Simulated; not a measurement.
**GaSe (slab): density, localisation and related maps**

Input

```
crystal:
  lattice:
    - [3.7722486002, 0.0, 0.0]
    - [-1.8861243001, 3.2668631172, 0.0]
    - [0.0, 0.0, 29.7309536891]
  atoms:
    - { symbol: Se, position: [0.3333333333, 0.6666666667, 0.2858973206] }
    - { symbol: Ga, position: [0.6666666667, 0.3333333333, 0.3254865798] }
    - { symbol: Ga, position: [0.6666666667, 0.3333333333, 0.407673665] }
    - { symbol: Se, position: [0.3333333333, 0.6666666667, 0.4471932358] }
    - { symbol: Se, position: [0.0, 0.0, 0.5528067642] }
    - { symbol: Ga, position: [0.3333333333, 0.6666666667, 0.5923960234] }
    - { symbol: Ga, position: [0.3333333333, 0.6666666667, 0.6745831086] }
    - { symbol: Se, position: [0.0, 0.0, 0.7141026794] }
basis:
  ecutwfc: 420
kpoints:
  mp_grid: { grid: [9, 9, 1] }
hamiltonian:
  xc: pbe
  dispersion: d3bj
scf:
  occupations: { method: gaussian, width: 0.05 }
output:
  forces: true
  eigenvalues: true
  write_density: true
  write_potential: true
  elf: true
  volumetric_format: npy
relax:
  adjacent_minimum: "off"
  f_tol: 0.03
  max_steps: 70
  constraints: [{ sites: [0, 1, 2, 3] }]
efield:
  axis: 3
  dipole_correction: true
  ramp_width: 0.04
```

Command:

```sh
dft run input.yaml --threads 2 --pin off --max-ram 5120MiB --backend cpu --events-out ev --progress --plain --runs-dir out
```

The fields are those of the relaxed geometry.

Method: DFT PBE+D3(BJ), scalar-relativistic, plane waves, PAW.

The density is the valence pseudo-density of a PAW calculation; it isn't the true density close to the nuclei.

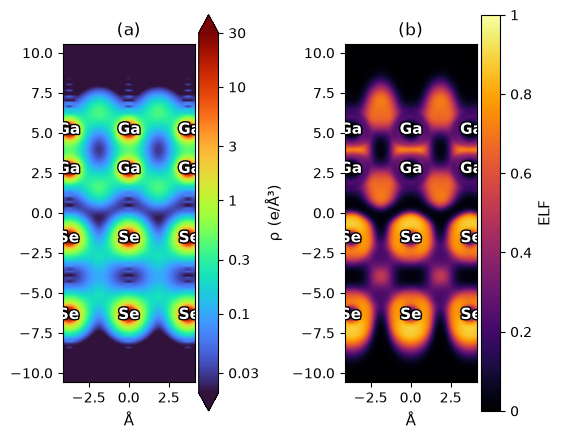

Figure 1. (a) valence charge density (pseudo); (b) ELF on the (11̄0) plane of the calculation cell, a cut from vacuum to vacuum.

**What does the map show?**

The section cuts through Se and Ga sites.
Ga–Ga (2.44 Å): the density is about 0.44 e/Å³ at the midpoint; the ELF peaks at about 0.70 between the atoms.
The density dies away to nearly zero in the vacuum.
The ELF also peaks beside Se, away from the bonds: lone-pair regions.

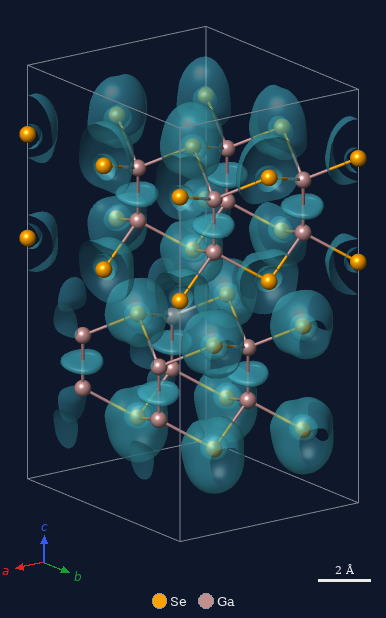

Figure 2. Isosurface of the electron localisation function at 0.65 (cyan), seen at an oblique angle. Only the valence region is drawn (cores and ρ < 0.01 e/Å³ removed). Sticks mark near contacts.

**Describe the localisation domains.**

The surface consists of two regions between bonded Ga–Ga atoms (shared pairs) and four regions on Se in which the atom's valence shell and bonds are merged, counted in one cell of 8 atoms. Counts are for one cell; the picture repeats the cell along the surface.


 Ga–Se (2.47 Å): the ELF is about 0.70 at the midpoint.

**Metal or insulator at this level of theory?**

It is gapped, with a Kohn–Sham gap of 1.5 eV at the computed k-points (the band edges may lie off the mesh, which would make the gap smaller).

Timing: a run of the PBE+D3(BJ) relaxation behind this (8 atoms in its input) took 64 s on 2 threads of Intel Xeon at 2.5 GHz (Skylake/Cascade Lake), with a peak memory of 0.81 GiB. The host was shared with other jobs. The program was a development build.
